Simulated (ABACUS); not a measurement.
## Run report: CdTe, geometry relaxation (part 1 of 2)

The run: geometry relaxation of CdTe (2 atoms in the cell). Method and program: Kohn-Sham DFT of a periodic cell, TM, SG15 ONCV 1.2 PBE, no spin polarisation (ABACUS 3.10.1).

The structure derives from an entry of the Crystallography Open Database.

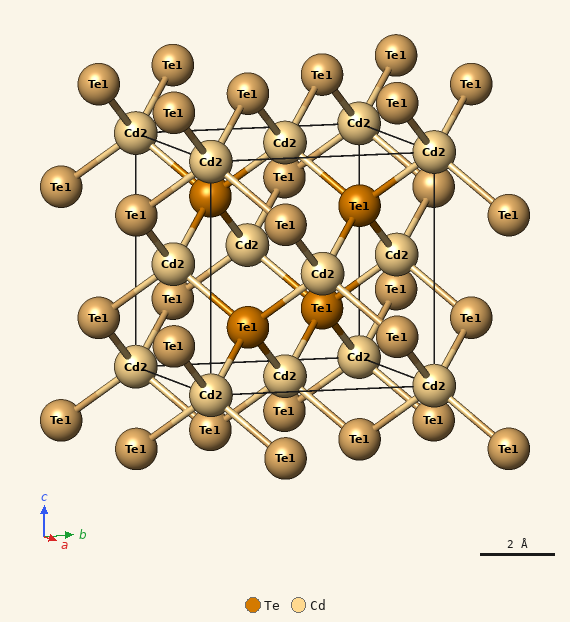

**Figure 1.** The input geometry (ball-and-stick view of the cell 4 times as large as that of the calculation, set on its symmetry axes, seen slightly off an axis; neighbours outside the cell are drawn fainter; atoms are numbered from 1 in the order of the input). Near neighbours in the crystal (not all of them lie inside the picture): Te has 4 Cd at 2.78 Å; Cd has 4 Te at 2.78 Å.

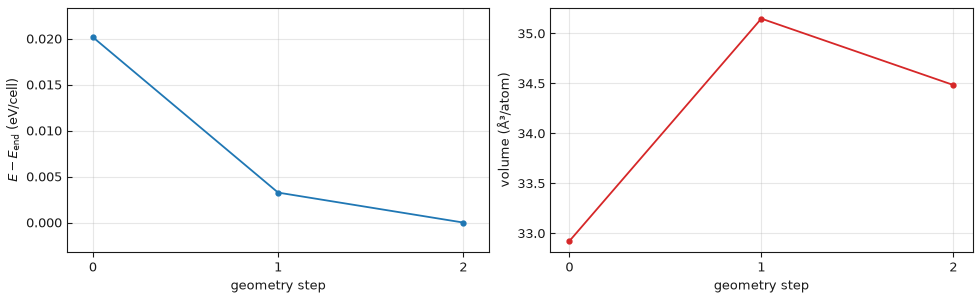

**Figure 2.** Progress of the relaxation, step by step (steps are counted from 0).

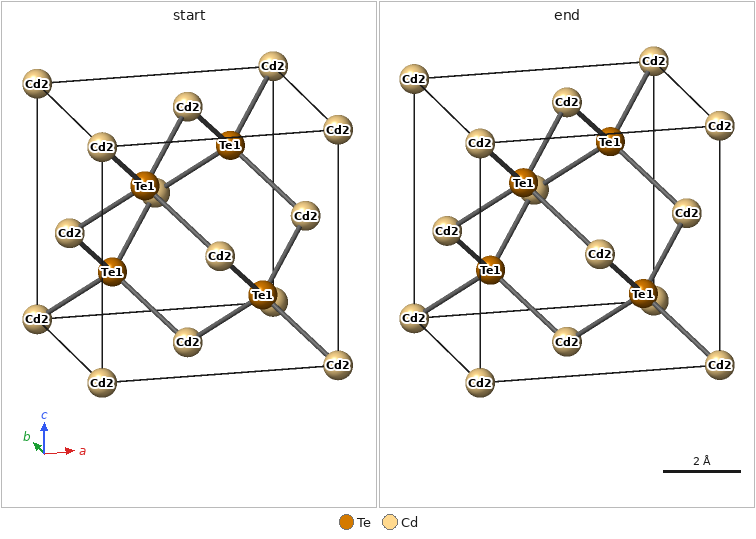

**Figure 3.** Before (left) and after (right) the relaxation, at one scale (ball-and-stick view of the cell 4 times as large as that of the calculation, set on its symmetry axes, seen slightly off an axis). The energy falls by 20.2 meV per cell of the calculation in 2 geometry steps. All forces vanish by symmetry, so only the cell relaxes. Pressure: 2.15 GPa at the start and 0.00 GPa at the end. No atom moves by more than 0.005 Å relative to the cell. The volume changes by +4.7 %, with a = b = c 6.410 → 6.510 Å (+1.6 %). Among the contacts that change: Te1–Cd2 2.776 → 2.819 Å. The space group stays F-43m (No. 216). (Atoms are counted from 1 in the order of the input.)

These pictures come from the run below.

### Input file
```
INPUT_PARAMETERS
suffix              CdTe
calculation         cell-relax
basis_type          pw
pseudo_dir          ./
latname             fcc
symmetry            1
dft_functional      MGGA_X_TM+MGGA_C_TM
ecutwfc             119
pseudo_rcut         10
nspin               1
nbands              22
ks_solver           dav
smearing_method     fd
smearing_sigma      0.00367493
scf_thr             1e-08
scf_nmax            100
mixing_type         broyden
mixing_beta         0.7
cal_force           1
cal_stress          1
mixing_tau          1
relax_nmax          60
force_thr_ev        0.02
relax_method        cg
out_stru            1
stress_thr          1
kpar                4
```

### File STRU
```
ATOMIC_SPECIES
Te 127.6000 Te_ONCV_PBE-1.2.upf
Cd 112.4140 Cd_ONCV_PBE-1.2.upf

LATTICE_CONSTANT
12.1131444589

ATOMIC_POSITIONS
Direct

Te
0.0
1
0.2500000000 0.2500000000 0.2500000000 1 1 1

Cd
0.0
1
0.0000000000 0.0000000000 0.0000000000 1 1 1
```

### File KPT
```
K_POINTS
0
Gamma
4 4 4 0 0 0
```

Launch command:
```bash
OMP_NUM_THREADS=1 mpirun -np 4 abacus > log
```

### The program's output
```
ABACUS v3.10.1

               Atomic-orbital Based Ab-initio Computation at UStc

 ------------------------------------------------------------------------------------

 READING GENERAL INFORMATION
                           global_out_dir = OUT.CdTe/
                           global_in_card = INPUT
                               pseudo_dir = ./
                              orbital_dir =
                                    DSIZE = 4
                                    GSIZE = 1

 READING UNITCELL INFORMATION
                                    ntype = 2
                  lattice constant (Bohr) = 12.1131
              lattice constant (Angstrom) = 6.41

 READING ATOM TYPE 1
                               atom label = Te
                      L=0, number of zeta = 1
                      L=1, number of zeta = 1
                      L=2, number of zeta = 1
             number of atom for this type = 1

 READING ATOM TYPE 2
                               atom label = Cd
                      L=0, number of zeta = 1
                      L=1, number of zeta = 1
                      L=2, number of zeta = 1
             number of atom for this type = 1

                        TOTAL ATOM NUMBER = 2
DIRECT COORDINATES
    atom                   x                   y                   z     mag                  vx                  vy                  vz
taud_Te1            0.2500000000        0.2500000000        0.2500000000  0.0000        0.0000000000        0.0000000000        0.0000000000
taud_Cd1            0.0000000000        0.0000000000        0.0000000000  0.0000        0.0000000000        0.0000000000        0.0000000000

                          Volume (Bohr^3) = 444.335
                             Volume (A^3) = 65.8436

 Lattice vectors: (Cartesian coordinate: in unit of a_0)
                 -0.5                  +0                +0.5
                   +0                +0.5                +0.5
                 -0.5                +0.5                  +0
 Reciprocal vectors: (Cartesian coordinate: in unit of 2 pi/a_0)
                   -1                  -1                  +1
                   +1                  +1                  +1
                   -1                  +1                  -1
 The esolver type has been set to : ksdft_pw

                PAO radial cut off (Bohr) = 10

 Read in pseudopotential file is Te_ONCV_PBE-1.2.upf
                     pseudopotential type = NC
          exchange-correlation functional = PBE
                 nonlocal core correction = 0
                        valence electrons = 16
                                     lmax = 2
                           number of zeta = 0
                     number of projectors = 6
                           L of projector = 0
                           L of projector = 0
                           L of projector = 1
                           L of projector = 1
                           L of projector = 2
                           L of projector = 2
 XC functional updated to : MGGA_X_TM+MGGA_C_TM
          exchange-correlation functional = MGGA_X_TM+MGGA_C_TM
                PAO radial cut off (Bohr) = 10

 Read in pseudopotential file is Cd_ONCV_PBE-1.2.upf
                     pseudopotential type = NC
          exchange-correlation functional = PBE
                 nonlocal core correction = 0
                        valence electrons = 20
                                     lmax = 2
                           number of zeta = 0
                     number of projectors = 6
                           L of projector = 0
                           L of projector = 0
                           L of projector = 1
                           L of projector = 1
                           L of projector = 2
                           L of projector = 2
 XC functional updated to : MGGA_X_TM+MGGA_C_TM
          exchange-correlation functional = MGGA_X_TM+MGGA_C_TM
     initial pseudo atomic orbital number = 0

 SETUP THE ELECTRONS NUMBER
            electron number of element Te = 16
      total electron number of element Te = 16
            electron number of element Cd = 20
      total electron number of element Cd = 20
            AUTOSET number of electrons:  = 36
                           occupied bands = 18
                                   NBANDS = 22
                                   NLOCAL = 18

%%%%%%%%%%%%%%%%%%%%%%%%%%%%%%%%%%%%%%%%%%%%%%%%%%%%%%%%%%%%%%%%%%%%%%%%%%%%%%%%%%%%%%%%%%%%%%%%%%%%%%%%%%
 Warning: the number of valence electrons in pseudopotential > 6 for Te: [Kr] 4d10 5s2 5p4
 Warning: the number of valence electrons in pseudopotential > 12 for Cd: [Kr] 4d10 5s2
 Pseudopotentials with additional electrons can yield (more) accurate outcomes, but may be less efficient.
 If you're confident that your chosen pseudopotential is appropriate, you can safely ignore this warning.
%%%%%%%%%%%%%%%%%%%%%%%%%%%%%%%%%%%%%%%%%%%%%%%%%%%%%%%%%%%%%%%%%%%%%%%%%%%%%%%%%%%%%%%%%%%%%%%%%%%%%%%%%%

 SETUP THE PLANE WAVE BASIS
 energy cutoff for charge/potential (unit:Ry) = 476
            fft grid for charge/potential = [ 60, 60, 60 ]
                        fft grid division = [ 1, 1, 1 ]
        big fft grid for charge/potential = [ 60, 60, 60 ]
                                     nbxx = 216000
                                     nrxx = 216000

 SETUP PLANE WAVES FOR CHARGE/POTENTIAL
                    number of plane waves = 78031
                         number of sticks = 2407

 PARALLEL PW FOR CHARGE/POTENTIAL
     PROC   COLUMNS(POT)             PW
        1           2407          78031
 --------------- sum -------------------
        1           2407          78031
                            number of |g| = 593
                                  max |g| = 1768
                                  min |g| = 0

----------- Double Check Mixing Parameters Begin ------------
mixing_type: broyden
mixing_beta: 0.7
mixing_gg0: 1
mixing_gg0_min: 0.1
mixing_ndim: 8
----------- Double Check Mixing Parameters End ------------

 LATTICE VECTORS: (CARTESIAN COORDINATE: IN UNIT OF A0)
                 -0.5                  +0                +0.5
                   +0                +0.5                +0.5
                 -0.5                +0.5                  +0
                       right hand lattice = 1
                                   NORM_A = 0.707107
                                   NORM_B = 0.707107
                                   NORM_C = 0.707107
                           ALPHA (DEGREE) = 60
                           BETA  (DEGREE) = 60
                           GAMMA (DEGREE) = 60

 The lattice vectors have been changed (STRU_SIMPLE.cif)

(for optimal symmetric configuration:)
                             BRAVAIS TYPE = 3
                     BRAVAIS LATTICE NAME = 03. Cubic F (face-centered)
                                    ibrav = 3
                                    IBRAV = 3
                                  BRAVAIS = FACE CENTERED CUBIC
                       LATTICE CONSTANT A = 1
Original cell was already a primitive cell.
                        ROTATION MATRICES = 48
              PURE POINT GROUP OPERATIONS = 24
                   SPACE GROUP OPERATIONS = 24
                                       C2 = 3
                                       C3 = 8
                                       C4 = 0
                                       C6 = 0
                                       S1 = 6
                                       S3 = 0
                                       S4 = 6
                                       S6 = 0
                              POINT GROUP = T_d
                                       C2 = 3
                                       C3 = 8
                                       C4 = 0
                                       C6 = 0
                                       S1 = 6
                                       S3 = 0
                                       S4 = 6
                                       S6 = 0
               POINT GROUP IN SPACE GROUP = T_d

 SETUP K-POINTS
                                    nspin = 1
                   Input type of k points = Monkhorst-Pack(Gamma)
                                   nkstot = 64
                       right hand lattice = 1
(for reciprocal lattice: )
                             BRAVAIS TYPE = 2
                     BRAVAIS LATTICE NAME = 02. Cubic I (body-centered)
                                    ibrav = 2
                       right hand lattice = 1
(for k-lattice: )
                             BRAVAIS TYPE = 2
                     BRAVAIS LATTICE NAME = 02. Cubic I (body-centered)
                                    ibrav = 2
                       right hand lattice = 1
                        ROTATION MATRICES = 48
                               nkstot_ibz = 8
K-POINTS REDUCTION ACCORDING TO SYMMETRY
     IBZ    DIRECT_X    DIRECT_Y    DIRECT_Z  WEIGHT  ibz2bz
       1  0.00000000  0.00000000  0.00000000  0.0156       0
       2  0.25000000  0.25000000  0.25000000  0.1250       1
       3  0.50000000  0.50000000  0.50000000  0.0625       2
       4  0.25000000  0.25000000  0.00000000  0.0938       5
       5  0.50000000  0.50000000  0.25000000  0.3750       6
       6  0.50000000  0.25000000  0.25000000  0.1875       7
       7  0.50000000  0.50000000  0.00000000  0.0469      10
       8  0.50000000  0.25000000 -0.25000000  0.0938      27

                               nkstot now = 8
[... K-POINTS DIRECT COORDINATES: 8 rows ...]

           k-point number in this process = 2
       minimum distributed K point number = 2
[... stars of the k points ...]

[... K-POINTS CARTESIAN COORDINATES: 2 rows ...]

[... K-POINTS DIRECT COORDINATES: 2 rows ...]

 SETUP PLANE WAVES FOR WAVE FUNCTIONS
     energy cutoff for wavefunc (unit:Ry) = 119
              fft grid for wave functions = [ 60, 60, 60 ]
                    number of plane waves = 10417
                         number of sticks = 637

 PARALLEL PW FOR WAVE FUNCTIONS
     PROC   COLUMNS(POT)             PW
        1            637          10417
 --------------- sum -------------------
        1            637          10417

 SETUP NONLOCAL PSEUDOPOTENTIALS IN PLANE WAVE BASIS
 Te non-local projectors:
 projector 1 L=0
 projector 2 L=0
 projector 3 L=1
 projector 4 L=1
 projector 5 L=2
 projector 6 L=2
 Cd non-local projectors:
 projector 1 L=0
 projector 2 L=0
 projector 3 L=1
 projector 4 L=1
 projector 5 L=2
 projector 6 L=2
      TOTAL NUMBER OF NONLOCAL PROJECTORS = 36

 Init Non-Local PseudoPotential table :
 Init Non-Local-Pseudopotential done.

                                     npwx = 9729

 -------------------------------------------
 STEP OF RELAXATION : 1
 -------------------------------------------
                                 init_chg = atomic

 PW ALGORITHM --------------- ION=   1  ELEC=   1--------------------------------

 Notice: Threshold on eigenvalues was too large.
 hsover_error=0.36 > DRHO=0.0847331
 Origin diag ethr = 0.01
 New diag ethr = 0.00023537

 Density error is 0.0741330412103
                          Error Threshold = 0.000235369718015
----------------------------------------------------------
     Energy           Rydberg                 eV
----------------------------------------------------------
 E_KohnSham     -484.9709639458      -6598.3684742160
 E_Harris       -486.8848404916      -6624.4081005071
 E_Fermi        0.6879259331         9.3597124924
----------------------------------------------------------

 PW ALGORITHM --------------- ION=   1  ELEC=   2--------------------------------

 Density error is 0.00999737401799
                          Error Threshold = 0.000205925114473
----------------------------------------------------------
     Energy           Rydberg                 eV
----------------------------------------------------------
 E_KohnSham     -485.0605037521      -6599.5867257794
 E_Harris       -483.8582784085      -6583.2296108264
 E_Fermi        0.7014167495         9.5432644663
----------------------------------------------------------
```
